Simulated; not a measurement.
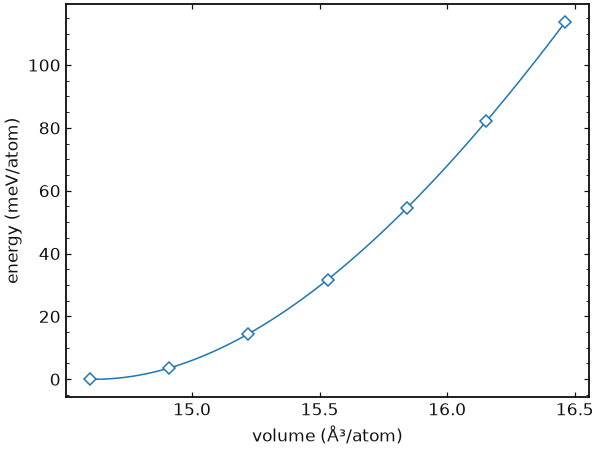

The picture above shows the energy against volume.

Method: all-electron LAPW DFT, no spin polarisation; energies at scaled volumes of the given cell, shape and fractions fixed, counted from the fit's minimum, third-order Birch-Murnaghan fit. Level: PBEsol.

Question: For which of these solids was it computed?
A. Pd, P6_3/mmc (No. 194)
B. TlBiSe₂, R-3m (No. 166)
C. BaTiO₃, P4mm (No. 99)

Answer: A, Pd: energy from 0 meV/atom to 114 meV/atom, V0 14.62 Å³/atom, B0 203 GPa. The others give: TlBiSe₂, energy from 0.21 meV/atom to 36.58 meV/atom, V0 29.1 Å³/atom, B0 51 GPa; BaTiO₃, energy from 0.04 meV/atom to 42.77 meV/atom, V0 12.57 Å³/atom, B0 178 GPa.

For BaTiO₃, limits of the calculation: the atomic fractions, and in a volume scan the shape, are frozen while scaling, which makes layered, chain and framework solids too stiff.

For Pd, limits of the calculation: the fit and the printed pressures may not fully agree, or the minimum may lie near the end of the range; the atomic fractions, and in a volume scan the shape, are frozen while scaling, which makes layered, chain and framework solids too stiff.

For TlBiSe₂, limits of the calculation: spin-orbit coupling left out, heavy elements; the atomic fractions, and in a volume scan the shape, are frozen while scaling, which makes layered, chain and framework solids too stiff.

Cost: 3 timed runs behind this (PBEsol equation of state; inputs of 2 to 5 atoms) took 62 s to 4.8 min of wall time each, on 1 to 4 threads of various AMD EPYC and Intel Xeon processors. The hosts were shared, and the program was a development build.
